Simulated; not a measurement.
A periodic structure is given below.

```xyz
8
Lattice="3.7991 0.0000 0.0000 0.0000 6.5670 0.0000 -0.2510 0.0000 6.1626" Properties=species:S:1:pos:R:3 pbc="T T T"
Si    1.9264    5.2526    1.9137
Si    1.6187    1.3144    5.1048
Si    1.6218    5.2526    4.2489
Si    1.9294    1.3144    1.0578
Si    0.0268    1.9691    1.9137
Si    3.5183    4.5979    5.1048
Si    3.5213    1.9691    4.2489
Si    0.0298    4.5979    1.0578
```

Summarise the structure in words.

The element is silicon. The structure has C2 (No. 5) symmetry and a base-centred monoclinic lattice. The cell holds eight atoms. Si bonds to three Si at 2.12 to 2.35 Å. The contacts within bonding distance build Si layers parallel to (010).

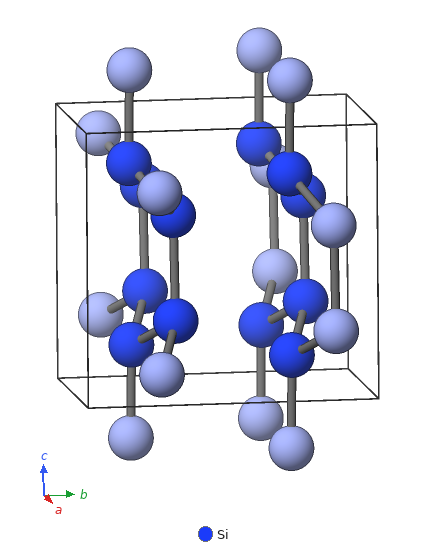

View slightly off an axis, drawn as a ball-and-stick model. The parallelepiped is the conventional unit cell. The bonded neighbours beyond the faces are included, in fainter colours. Colours: silicon blue.

It goes back to a structure listed in the Materials Project. The cell was then strained or its atoms displaced on purpose. It went into a calculation with the program.

At this level of theory the cell isn't at rest (compressed, at 10 GPa and force components up to 2.4 eV/Å), so its distances can differ from those at equilibrium, the more so the softer the solid.

The PBEsol single point behind this (4 atoms in its input) took 43 s of wall time on one thread (processor not recorded). Launch command: `dft run input.yaml --threads 1 --pin off --max-ram 1331MiB --backend cpu --events-out ev --progress --plain --runs-dir out`. The program was a development build.
